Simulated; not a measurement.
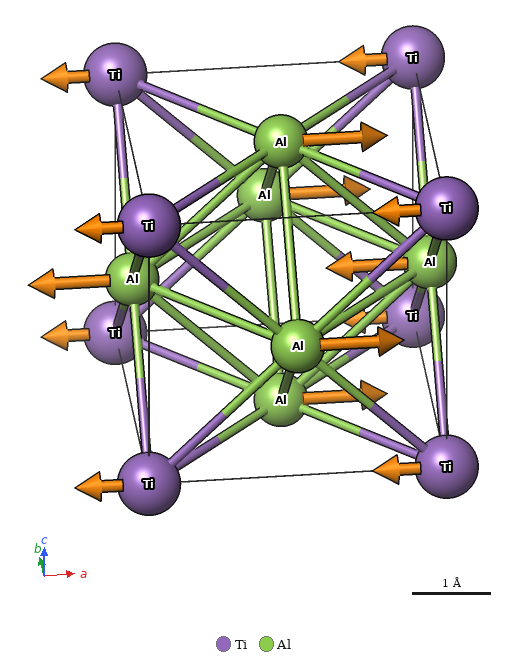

Phonons of a crystal of TiAl$_{3}$ relaxed at 5 GPa, at the zone centre. The optical levels lie at 283 (×3), 299 (×3), 382 (×3) cm⁻¹. One mode is drawn. The orange arrows are the displacements of the atoms (eigenvector over the root of the mass), of arbitrary overall length and sign. The picture is a ball-and-stick view of the cell of the calculation, seen from a free direction.

Theory: DFT LDA, scalar-relativistic, plane waves, PAW. (plane-wave cutoff 420 eV; k-point mesh 12 × 12 × 12; occupations fermi dirac; smearing width 0.15 eV; target pressure 5 GPa; no spin polarisation)

The frequencies depend somewhat on the k-mesh and the smearing.

To which level does it belong?

Answer. The level at 382 cm⁻¹. This is the T₁u mode (triply degenerate; one member of the set is drawn), the highest optical level, infrared-active by symmetry. All motion is along a; the kinetic energy is shared as Al 83 %, Ti 17 %. The crystal is a metal, so free carriers screen the infrared response.

The LDA phonon run behind this took 4.1 min of wall time on one thread of Intel Xeon at 2.5 GHz (Skylake/Cascade Lake), with a peak memory of 1.3 GiB. Command: `dft run input.yaml --threads 1 --pin off --max-ram 3072MiB --backend cpu --events-out ev --progress --plain --runs-dir out`. The host was shared, and the program was a development build.
